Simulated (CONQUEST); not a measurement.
CuI: molecular dynamics (part 2 of 4)

Continued. System: CuI (F-43m, 4 atoms in the cell). Method: Kohn-Sham DFT of a periodic cell, PBE, PseudoDojo NC PBE, spin-polarised (CONQUEST 1.3); 5×5×3 k-mesh, methfessel-paxton of 0.2 eV, collinear spins. The structure derives from an entry of the Crystallography Open Database.

Geometry of the input (Å; fractional positions):
```
4.2872  0.0000  0.0000
0.0000  4.2872  0.0000
0.0000  0.0000  6.0630
I  0.0000  0.0000  0.0000
I  0.5000  0.5000  0.5000
Cu 0.0000  0.5000  0.2500
Cu 0.5000  0.0000  0.7500
```

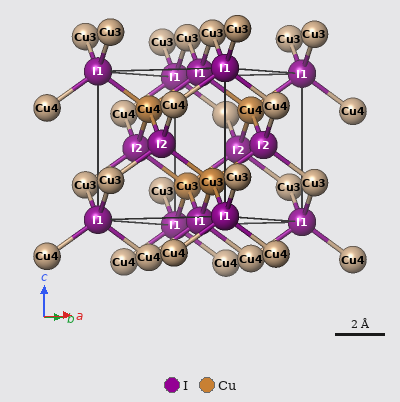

**Figure 1.** The starting structure (ball-and-stick view of the cell 2 times as large as that of the calculation, set on its symmetry axes, seen at an oblique angle; neighbours outside the cell are drawn fainter; atoms are numbered from 1 in the order of the input).

### What the program printed, continued
```
      PulayMixSC: Starting Pulay mixing, A_up =  0.300 A_dn =  0.300
      PulayMixSC: Spin populations are to be relaxed.
          Harris-Foulkes Energy            :      -405.062995518283060 Ha
          Free Energy (E-TS)               :      -405.062971944609842 Ha
      PulayMixSC: Pulay iteration     1 residual:              0.16201E-04
          Harris-Foulkes Energy            :      -405.062994264416034 Ha
          Free Energy (E-TS)               :      -405.062970709363867 Ha
      PulayMixSC: Pulay iteration     2 residual:              0.95509E-05
      PulayMixSC: Reached SCF tolerance of  0.95509E-05 after      2 iterations
      | Number of electrons (u/d)=        26.000009       26.000009
      | GS Energy with kT -> 0   =      -405.062976598126909 Ha
      | Free Energy as E-TS      =      -405.062970709363867 Ha
      |* Harris-Foulkes energy   =      -405.062994264416034 Ha
      |* DFT total energy        =      -405.062993922030898 Ha

      force: Maximum force :        0.01399608(Ha/A ) on atom         4 in y direction
      force: Force Residual:        0.01099446 Ha/A
      force: Total stress:         -2.44976243    -2.98529487    -2.64834137 GPa
      force: Average pressure:      2.69446622 GPa

      get_E_and_F: Change in energy during last step of electronic optimisation:  0.12539E-05
    integrate_pt: second call

    MD step:      5 KE:         0.00498458 Ha IntEnergy:        -405.06299426 Ha TotalEnergy:        -405.05800968 Ha
    Ionic temperature       :    262.33816401 K
    Maximum force:               0.01399608 Ha/A
    Force Residual:              0.01099446 Ha/A
    Energy change:               0.00022022 Ha
    Conserved quantity H'   :   -405.05790602 Ha
    Components of conserved quantity
    Kinetic energy          :      0.00498458 Ha
    Potential energy        :   -405.06299426 Ha
    SVR energy              :      0.00000825 Ha

      Simulation cell dimensions:     4.2872 A  x     4.2872 A  x     6.0630 A

      Atomic coordinates (A )
         Atom         X         Y         Z  Species
            1    8.0889    8.0935   11.4393        1
            2    4.0401    4.0206    5.7711        1
            3    8.1011    4.0704    2.8771        2
            4    4.0976    0.0566    8.5319        3
    get_T_and_KE: KE:     0.005032 Ha
    get_T_and_KE: T:    264.838163 K
    get_P_and_stress:  P:     2.825712 GPa
    get_P_and_stress: PV:     0.000000 Ha
    write_md_data: starting

    md_run: iteration     6
    integrate_pt: first call
    update_pos_and_box: starting

    Screened ion int: energy:    -347.315659210850 Ha

      PulayMixSC: Starting Pulay mixing, A_up =  0.300 A_dn =  0.300
      PulayMixSC: Spin populations are to be relaxed.
          Harris-Foulkes Energy            :      -405.062744803733494 Ha
          Free Energy (E-TS)               :      -405.062721287301656 Ha
      PulayMixSC: Pulay iteration     1 residual:              0.14693E-04
          Harris-Foulkes Energy            :      -405.062743838012295 Ha
          Free Energy (E-TS)               :      -405.062720355576118 Ha
      PulayMixSC: Pulay iteration     2 residual:              0.89532E-05
      PulayMixSC: Reached SCF tolerance of  0.89532E-05 after      2 iterations
      | Number of electrons (u/d)=        26.000009       26.000009
      | GS Energy with kT -> 0   =      -405.062726226185191 Ha
      | Free Energy as E-TS      =      -405.062720355576118 Ha
      |* Harris-Foulkes energy   =      -405.062743838012295 Ha
      |* DFT total energy        =      -405.062743622415610 Ha

      force: Maximum force :        0.01507799(Ha/A ) on atom         4 in y direction
      force: Force Residual:        0.01258197 Ha/A
      force: Total stress:         -2.39202503    -3.06773874    -2.65285073 GPa
      force: Average pressure:      2.70420483 GPa

      get_E_and_F: Change in energy during last step of electronic optimisation:  0.96572E-06
    integrate_pt: second call

    MD step:      6 KE:         0.00477804 Ha IntEnergy:        -405.06274384 Ha TotalEnergy:        -405.05796580 Ha
    Ionic temperature       :    251.46796935 K
    Maximum force:               0.01507799 Ha/A
    Force Residual:              0.01258197 Ha/A
    Energy change:               0.00025043 Ha
    Conserved quantity H'   :   -405.05795755 Ha
    Components of conserved quantity
    Kinetic energy          :      0.00477804 Ha
    Potential energy        :   -405.06274384 Ha
    SVR energy              :     -0.00038446 Ha

      Simulation cell dimensions:     4.2872 A  x     4.2872 A  x     6.0630 A

      Atomic coordinates (A )
         Atom         X         Y         Z  Species
            1    8.0866    8.0920   11.4358        1
            2    4.0381    4.0150    5.7792        1
            3    8.1011    4.0741    2.8796        2
            4    4.1063    0.0669    8.5202        3
    get_T_and_KE: KE:     0.004974 Ha
    get_T_and_KE: T:    261.789017 K
    get_P_and_stress:  P:     2.833939 GPa
    get_P_and_stress: PV:     0.000000 Ha
    write_md_data: starting

    md_run: iteration     7
    integrate_pt: first call
    update_pos_and_box: starting

    Screened ion int: energy:    -347.314288193882 Ha

      PulayMixSC: Starting Pulay mixing, A_up =  0.300 A_dn =  0.300
      PulayMixSC: Spin populations are to be relaxed.
          Harris-Foulkes Energy            :      -405.062464161916978 Ha
          Free Energy (E-TS)               :      -405.062440747650612 Ha
      PulayMixSC: Pulay iteration     1 residual:              0.14993E-04
          Harris-Foulkes Energy            :      -405.062463143322759 Ha
          Free Energy (E-TS)               :      -405.062439761775124 Ha
      PulayMixSC: Pulay iteration     2 residual:              0.89740E-05
      PulayMixSC: Reached SCF tolerance of  0.89740E-05 after      2 iterations
      | Number of electrons (u/d)=        26.000009       26.000009
      | GS Energy with kT -> 0   =      -405.062445607162033 Ha
      | Free Energy as E-TS      =      -405.062439761775124 Ha
      |* Harris-Foulkes energy   =      -405.062463143322759 Ha
      |* DFT total energy        =      -405.062462897757655 Ha

      force: Maximum force :        0.01603596(Ha/A ) on atom         4 in y direction
      force: Force Residual:        0.01406485 Ha/A
      force: Total stress:         -2.32605953    -3.14188001    -2.65496233 GPa
      force: Average pressure:      2.70763396 GPa

      get_E_and_F: Change in energy during last step of electronic optimisation:  0.10186E-05
    integrate_pt: second call

    MD step:      7 KE:         0.00468929 Ha IntEnergy:        -405.06246314 Ha TotalEnergy:        -405.05777385 Ha
    Ionic temperature       :    246.79719285 K
    Maximum force:               0.01603596 Ha/A
    Force Residual:              0.01406485 Ha/A
    Energy change:               0.00028069 Ha
    Conserved quantity H'   :   -405.05815831 Ha
    Components of conserved quantity
    Kinetic energy          :      0.00468929 Ha
    Potential energy        :   -405.06246314 Ha
    SVR energy              :     -0.00072367 Ha

      Simulation cell dimensions:     4.2872 A  x     4.2872 A  x     6.0630 A

      Atomic coordinates (A )
         Atom         X         Y         Z  Species
            1    8.0844    8.0906   11.4323        1
            2    4.0361    4.0094    5.7874        1
            3    8.1010    4.0778    2.8821        2
            4    4.1149    0.0770    8.5085        3
    get_T_and_KE: KE:     0.004859 Ha
    get_T_and_KE: T:    255.711955 K
    get_P_and_stress:  P:     2.834357 GPa
    get_P_and_stress: PV:     0.000000 Ha
    write_md_data: starting

    md_run: iteration     8
    integrate_pt: first call
    update_pos_and_box: starting

    Screened ion int: energy:    -347.312725457607 Ha

      PulayMixSC: Starting Pulay mixing, A_up =  0.300 A_dn =  0.300
      PulayMixSC: Spin populations are to be relaxed.
          Harris-Foulkes Energy            :      -405.062157487107129 Ha
          Free Energy (E-TS)               :      -405.062134178302472 Ha
      PulayMixSC: Pulay iteration     1 residual:              0.14744E-04
          Harris-Foulkes Energy            :      -405.062156576076688 Ha
          Free Energy (E-TS)               :      -405.062133304198198 Ha
      PulayMixSC: Pulay iteration     2 residual:              0.88050E-05
      PulayMixSC: Reached SCF tolerance of  0.88050E-05 after      2 iterations
      | Number of electrons (u/d)=        26.000009       26.000009
      | GS Energy with kT -> 0   =      -405.062139122167821 Ha
      | Free Energy as E-TS      =      -405.062133304198198 Ha
      |* Harris-Foulkes energy   =      -405.062156576076688 Ha
      |* DFT total energy        =      -405.062156350871874 Ha

      force: Maximum force :        0.01675339(Ha/A ) on atom         4 in y direction
      force: Force Residual:        0.01555128 Ha/A
      force: Total stress:         -2.27679447    -3.25431093    -2.69169023 GPa
      force: Average pressure:      2.74093188 GPa

      get_E_and_F: Change in energy during last step of electronic optimisation:  0.91103E-06
    integrate_pt: second call

    MD step:      8 KE:         0.00454763 Ha IntEnergy:        -405.06215658 Ha TotalEnergy:        -405.05760894 Ha
    Ionic temperature       :    239.34159521 K
    Maximum force:               0.01675339 Ha/A
    Force Residual:              0.01555128 Ha/A
    Energy change:               0.00030657 Ha
    Conserved quantity H'   :   -405.05833262 Ha
    Components of conserved quantity
    Kinetic energy          :      0.00454763 Ha
    Potential energy        :   -405.06215658 Ha
    SVR energy              :     -0.00054907 Ha

      Simulation cell dimensions:     4.2872 A  x     4.2872 A  x     6.0630 A

      Atomic coordinates (A )
         Atom         X         Y         Z  Species
            1    8.0822    8.0892   11.4287        1
            2    4.0340    4.0040    5.7954        1
            3    8.1010    4.0814    2.8846        2
            4    4.1233    0.0868    8.4970        3
    get_T_and_KE: KE:     0.004460 Ha
    get_T_and_KE: T:    234.737331 K
    get_P_and_stress:  P:     2.857260 GPa
    get_P_and_stress: PV:     0.000000 Ha
    write_md_data: starting

    md_run: iteration     9
    integrate_pt: first call
    update_pos_and_box: starting

    Screened ion int: energy:    -347.311034496923 Ha

      PulayMixSC: Starting Pulay mixing, A_up =  0.300 A_dn =  0.300
      PulayMixSC: Spin populations are to be relaxed.
          Harris-Foulkes Energy            :      -405.061838092988353 Ha
          Free Energy (E-TS)               :      -405.061814921040138 Ha
      PulayMixSC: Pulay iteration     1 residual:              0.14179E-04
          Harris-Foulkes Energy            :      -405.061837375612129 Ha
          Free Energy (E-TS)               :      -405.061814239130115 Ha
      PulayMixSC: Pulay iteration     2 residual:              0.83988E-05
      PulayMixSC: Reached SCF tolerance of  0.83988E-05 after      2 iterations
      | Number of electrons (u/d)=        26.000009       26.000009
      | GS Energy with kT -> 0   =      -405.061820023250618 Ha
      | Free Energy as E-TS      =      -405.061814239130115 Ha
      |* Harris-Foulkes energy   =      -405.061837375612129 Ha
      |* DFT total energy        =      -405.061837168298723 Ha

      force: Maximum force :        0.01727866(Ha/A ) on atom         4 in y direction
      force: Force Residual:        0.01693739 Ha/A
      force: Total stress:         -2.21974868    -3.36855688    -2.72123867 GPa
      force: Average pressure:      2.76984808 GPa

      get_E_and_F: Change in energy during last step of electronic optimisation:  0.71738E-06
    integrate_pt: second call

    MD step:      9 KE:         0.00413691 Ha IntEnergy:        -405.06183738 Ha TotalEnergy:        -405.05770046 Ha
    Ionic temperature       :    217.72544658 K
    Maximum force:               0.01727866 Ha/A
    Force Residual:              0.01693739 Ha/A
    Energy change:               0.00031920 Ha
    Conserved quantity H'   :   -405.05824954 Ha
    Components of conserved quantity
    Kinetic energy          :      0.00413691 Ha
    Potential energy        :   -405.06183738 Ha
    SVR energy              :     -0.00219742 Ha

      Simulation cell dimensions:     4.2872 A  x     4.2872 A  x     6.0630 A

      Atomic coordinates (A )
         Atom         X         Y         Z  Species
            1    8.0801    8.0879   11.4253        1
            2    4.0320    3.9989    5.8032        1
            3    8.1009    4.0847    2.8871        2
            4    4.1313    0.0961    8.4859        3
    get_T_and_KE: KE:     0.004961 Ha
    get_T_and_KE: T:    261.092434 K
    get_P_and_stress:  P:     2.899237 GPa
    get_P_and_stress: PV:     0.000000 Ha
    write_md_data: starting

    md_run: iteration    10
    integrate_pt: first call
    update_pos_and_box: starting

    Screened ion int: energy:    -347.309041402604 Ha

      PulayMixSC: Starting Pulay mixing, A_up =  0.300 A_dn =  0.300
      PulayMixSC: Spin populations are to be relaxed.
          Harris-Foulkes Energy            :      -405.061476087731251 Ha
          Free Energy (E-TS)               :      -405.061453057197582 Ha
      PulayMixSC: Pulay iteration     1 residual:              0.15154E-04
          Harris-Foulkes Energy            :      -405.061474942212726 Ha
          Free Energy (E-TS)               :      -405.061451961927560 Ha
      PulayMixSC: Pulay iteration     2 residual:              0.88854E-05
      PulayMixSC: Reached SCF tolerance of  0.88854E-05 after      2 iterations
      | Number of electrons (u/d)=        26.000008       26.000008
      | GS Energy with kT -> 0   =      -405.061457706998851 Ha
      | Free Energy as E-TS      =      -405.061451961927560 Ha
      |* Harris-Foulkes energy   =      -405.061474942212726 Ha
      |* DFT total energy        =      -405.061474703380270 Ha

      force: Maximum force :        0.01804011(Ha/A ) on atom         4 in y direction
      force: Force Residual:        0.01848825 Ha/A
      force: Total stress:         -2.16677609    -3.50109983    -2.76746124 GPa
      force: Average pressure:      2.81177905 GPa

      get_E_and_F: Change in energy during last step of electronic optimisation:  0.11455E-05
    integrate_pt: second call

    MD step:     10 KE:         0.00459393 Ha IntEnergy:        -405.06147494 Ha TotalEnergy:        -405.05688101 Ha
    Ionic temperature       :    241.77834033 K
    Maximum force:               0.01804011 Ha/A
    Force Residual:              0.01848825 Ha/A
    Energy change:               0.00036243 Ha
    Conserved quantity H'   :   -405.05907843 Ha
    Components of conserved quantity
    Kinetic energy          :      0.00459393 Ha
    Potential energy        :   -405.06147494 Ha
    SVR energy              :     -0.00239447 Ha

      Simulation cell dimensions:     4.2872 A  x     4.2872 A  x     6.0630 A

      Atomic coordinates (A )
         Atom         X         Y         Z  Species
            1    8.0780    8.0865   11.4216        1
            2    4.0299    3.9936    5.8115        1
            3    8.1008    4.0882    2.8898        2
            4    4.1399    0.1058    8.4742        3
    get_T_and_KE: KE:     0.004692 Ha
    get_T_and_KE: T:    246.958170 K
    get_P_and_stress:  P:     2.934164 GPa
    get_P_and_stress: PV:     0.000000 Ha
    write_md_data: starting

    md_run: iteration    11
    integrate_pt: first call
    update_pos_and_box: starting

    Screened ion int: energy:    -347.306899467537 Ha

      PulayMixSC: Starting Pulay mixing, A_up =  0.300 A_dn =  0.300
      PulayMixSC: Spin populations are to be relaxed.
          Harris-Foulkes Energy            :      -405.061097927298476 Ha
          Free Energy (E-TS)               :      -405.061075064078352 Ha
      PulayMixSC: Pulay iteration     1 residual:              0.14662E-04
          Harris-Foulkes Energy            :      -405.061096945501163 Ha
          Free Energy (E-TS)               :      -405.061074134776675 Ha
      PulayMixSC: Pulay iteration     2 residual:              0.85581E-05
      PulayMixSC: Reached SCF tolerance of  0.85581E-05 after      2 iterations
      | Number of electrons (u/d)=        26.000008       26.000008
      | GS Energy with kT -> 0   =      -405.061079837457783 Ha
      | Free Energy as E-TS      =      -405.061074134776675 Ha
      |* Harris-Foulkes energy   =      -405.061096945501163 Ha
      |* DFT total energy        =      -405.061096729629753 Ha

      force: Maximum force :        0.02028186(Ha/A ) on atom         2 in y direction
      force: Force Residual:        0.02015042 Ha/A
      force: Total stress:         -2.12310361    -3.64046068    -2.81496784 GPa
      force: Average pressure:      2.85951071 GPa

      get_E_and_F: Change in energy during last step of electronic optimisation:  0.98180E-06
    integrate_pt: second call

    MD step:     11 KE:         0.00431005 Ha IntEnergy:        -405.06109695 Ha TotalEnergy:        -405.05678690 Ha
    Ionic temperature       :    226.83767762 K
    Maximum force:               0.02028186 Ha/A
    Force Residual:              0.02015042 Ha/A
    Energy change:               0.00037800 Ha
    Conserved quantity H'   :   -405.05918137 Ha
    Components of conserved quantity
    Kinetic energy          :      0.00431005 Ha
    Potential energy        :   -405.06109695 Ha
    SVR energy              :     -0.00135999 Ha

      Simulation cell dimensions:     4.2872 A  x     4.2872 A  x     6.0630 A

      Atomic coordinates (A )
         Atom         X         Y         Z  Species
            1    8.0759    8.0852   11.4179        1
            2    4.0277    3.9886    5.8195        1
            3    8.1007    4.0915    2.8924        2
            4    4.1483    0.1150    8.4627        3
    get_T_and_KE: KE:     0.003793 Ha
    get_T_and_KE: T:    199.612242 K
    get_P_and_stress:  P:     2.958432 GPa
    get_P_and_stress: PV:     0.000000 Ha
    write_md_data: starting

    md_run: iteration    12
    integrate_pt: first call
    update_pos_and_box: starting

    Screened ion int: energy:    -347.304811021570 Ha

      PulayMixSC: Starting Pulay mixing, A_up =  0.300 A_dn =  0.300
      PulayMixSC: Spin populations are to be relaxed.
          Harris-Foulkes Energy            :      -405.060737517927294 Ha
          Free Energy (E-TS)               :      -405.060714815952963 Ha
      PulayMixSC: Pulay iteration     1 residual:              0.13121E-04
          Harris-Foulkes Energy            :      -405.060736652254718 Ha
          Free Energy (E-TS)               :      -405.060714004296813 Ha
      PulayMixSC: Pulay iteration     2 residual:              0.76157E-05
      PulayMixSC: Reached SCF tolerance of  0.76157E-05 after      2 iterations
      | Number of electrons (u/d)=        26.000008       26.000008
      | GS Energy with kT -> 0   =      -405.060719666286275 Ha
      | Free Energy as E-TS      =      -405.060714004296813 Ha
      |* Harris-Foulkes energy   =      -405.060736652254718 Ha
      |* DFT total energy        =      -405.060736482322227 Ha

      force: Maximum force :        0.02266968(Ha/A ) on atom         2 in y direction
      force: Force Residual:        0.02177185 Ha/A
      force: Total stress:         -2.08447671    -3.79562813    -2.87258336 GPa
      force: Average pressure:      2.91756274 GPa
```

Time and hardware: the PBE dynamics run behind this took 3.5 min of wall time on one thread of Intel Xeon Platinum 8488C (Sapphire Rapids). Command: `Conquest`. The host was shared with other jobs, which can slow a run.
